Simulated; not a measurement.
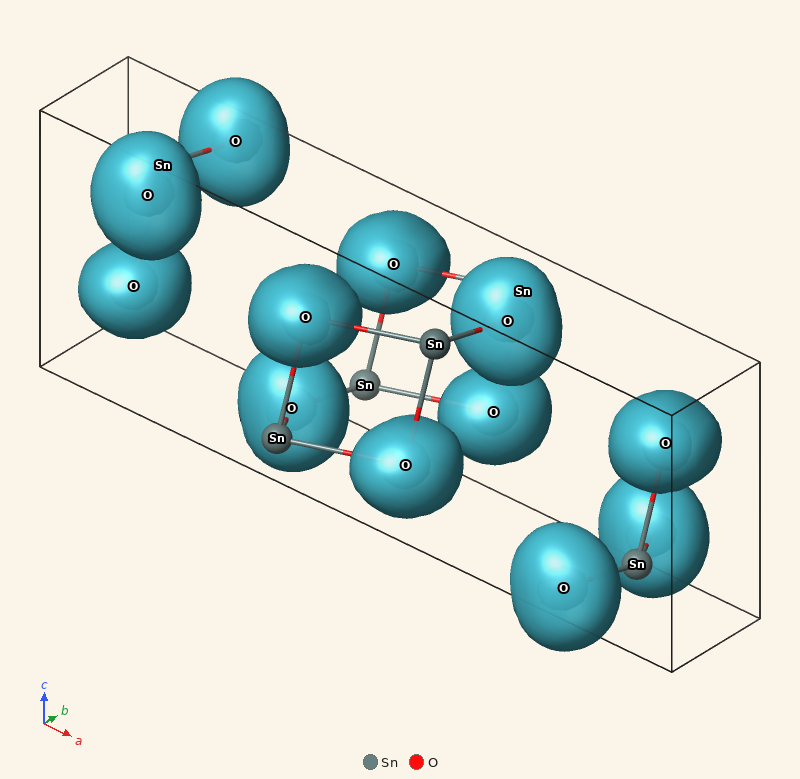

*SnO₂. Isosurface of the electron localisation function at 0.7 (cyan), seen slightly off an axis. Core shells and regions of very low density are left out. Sticks mark near contacts.*

Space group C2/m; a cell that goes back to a database of computed crystals (as listed there, or changed since), not necessarily the ambient phase; not relaxed (largest force 1.9 eV/Å).

Theory: DFT r2SCAN, scalar-relativistic, plane waves, PAW.

In a PAW calculation such maps are meaningful between the atoms, not at the nuclei.

Question: Identify the bonds, lone pairs and shells in this picture.

Answer: The ELF exceeds this value in eight regions wrapped around O (the valence shell of each), counted in one cell of 12 atoms. Regions shared between cells count once.

Values along some short contacts:
Sn–O (1.98 Å): the ELF peaks at about 0.80 in the valence shell of O, 0.6 Å from its nucleus, and is about 0.25 at the midpoint; no shared electron pair shows on this line. Sn–O (2.05 Å): the ELF peaks at about 0.80 in the valence shell of O, 0.6 Å from its nucleus, and is about 0.25 at the midpoint (no shared electron pair shows on this line).

Question: Does the calculation give a band gap?

Answer: It is gapped, with a Kohn–Sham gap of 2.1 eV on the k-point mesh, an upper bound to the gap of this method.

Cost: a run of the r2SCAN single point behind this (6 atoms in its input) took 27 s (wall time) on 2 threads of Intel Xeon 6975P-C (Granite Rapids), with a peak memory of 1.3 GiB. The command was `dft run input.yaml --threads 2 --pin off --max-ram 5120MiB --backend cpu --events-out ev --progress --plain --runs-dir out`. The host was shared with other jobs. The program was a development build.
